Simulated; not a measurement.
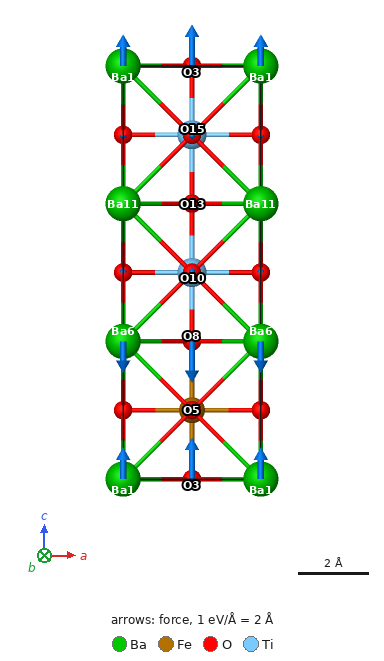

Starting geometry of crystalline Ba₃Ti₂FeO₉ (set up in P4/mmm) with the computed forces as blue arrows. A ball-and-stick model of the cell of the calculation, seen along the b axis.

Case: superlattice of 1 and 2 planes along [0 0 1].

All numbers below come from an electronic-structure code, DFT PBEsol, scalar-relativistic, plane waves, PAW. Set-up: plane-wave cutoff 420 eV; k-point mesh 10 × 10 × 4; occupations gaussian; smearing width 0.1 eV; collinear spin; cell and atoms relaxed; force threshold 0.01 eV/Å; at most 45 steps.

> What follows when this structure is relaxed?

It isn't relaxed: the largest force vector, on O atoms, is 0.59 eV/Å. The atoms end up moving mostly along the starting forces (cosine between the two patterns 0.89). The largest moves relative to the cell, 0.071 Å, are those of Ba atoms. By element the largest moves are Ba 0.071 Å, O 0.068 Å, Ti 0.028 Å. Fe stays in place. The volume changes by −0.1 %, with a = b 3.942 → 3.957 Å (+0.4 %), c 11.825 → 11.729 Å (−0.8 %). Among the contacts that change: Fe–O 1.971 → 1.887 Å, Ba–O 2.787 → 2.732 Å, Ba–Fe 3.413 → 3.373 Å, Ba–O 2.787 → 2.814 Å. Among the angles between lasting bonds that change: Ba–O–Ba 90.0° → 92.8°, Ba–O–Ba 90.0° → 87.2°. The space group stays P4/mmm (No. 123). The energy falls by 87.0 meV per cell of the calculation in 6 accepted moves (9 points after the start). The largest force component goes from 0.59 to 0.00098 eV/Å. Pressure: 0.50 GPa at the start and 0.00 GPa at the end. The line search rejected the trial step at point 1 of the run, counted from 0. At 2 points the geometry stayed and the basis and grid were re-selected for the new cell (energy shift of less than 0.05 meV per cell of the calculation at most each time). Cost: 11 min on 2 threads of Intel(R) Xeon(R) Platinum 8488C (Sapphire Rapids) (shared host), peak memory 1.5 GiB.
